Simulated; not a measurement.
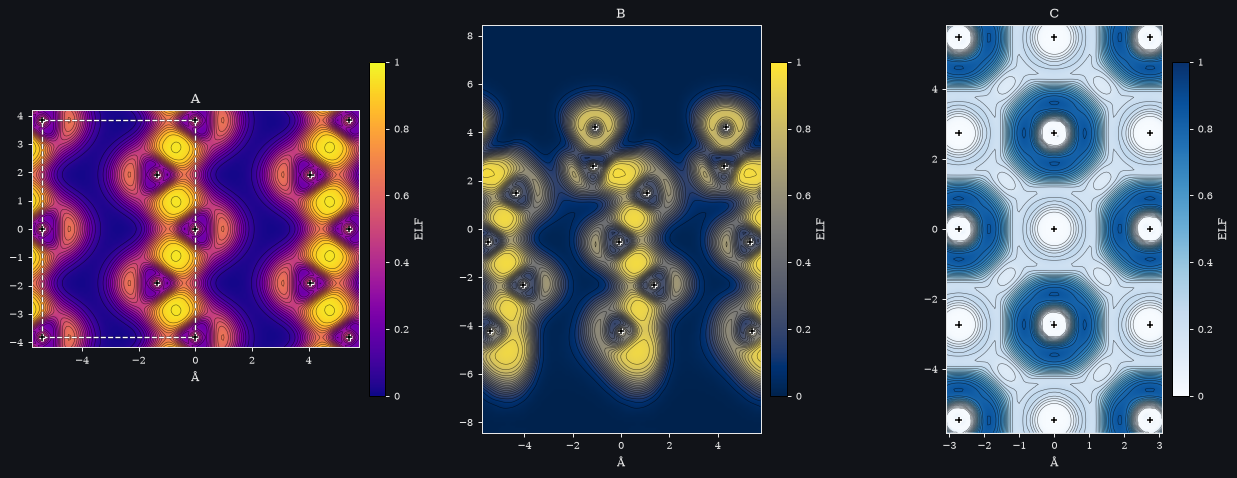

The electron localisation function of 3 systems, each on a plane through atoms (crosses mark nuclei in the plane).

Theory: DFT PBE+D3(BJ), scalar-relativistic, plane waves, PAW.

System 1: Si, the (101) plane of the conventional cell. Space group Fd-3m.

System 2: Si$_{17}$F (slab), the (100) plane of the calculation cell, a cut from vacuum to vacuum. Relaxed with some atoms or directions held in place (force components of up to 0.5 eV/Å remain); spin-polarised.

System 3: InP, the (100) plane of the conventional cell. Space group Fm-3m.

Which map belongs to which system?

Answer. Panel A is system 1, Si: the plane holds Si. Si–Si (2.35 Å): the ELF peaks at about 0.95 between the atoms (a shared electron pair). Panel B is system 2, Si$_{17}$F: the plane holds Si and F. Si–F (1.62 Å): the ELF peaks at about 0.80 between the atoms, as expected for a shared but strongly polarised pair. Panel C is system 3, InP: the plane holds In and P. In–P (2.73 Å): the ELF peaks at about 0.85 in the valence shell of P, 0.9 Å from its nucleus, and drops to about 0.20 between the two atoms.

Wall time of the runs: PBE+D3(BJ) cell relaxation (2 runs, 2 atoms), 4.3 to 5 s each on 2 to 4 threads; PBE+D3(BJ) relaxation (18 atoms), 12 min on 4 threads. They ran on various AMD EPYC, Arm Neoverse and Intel Xeon processors. The times give a sense of scale, and aren't a controlled comparison. The hosts were shared, and the program was a development build.
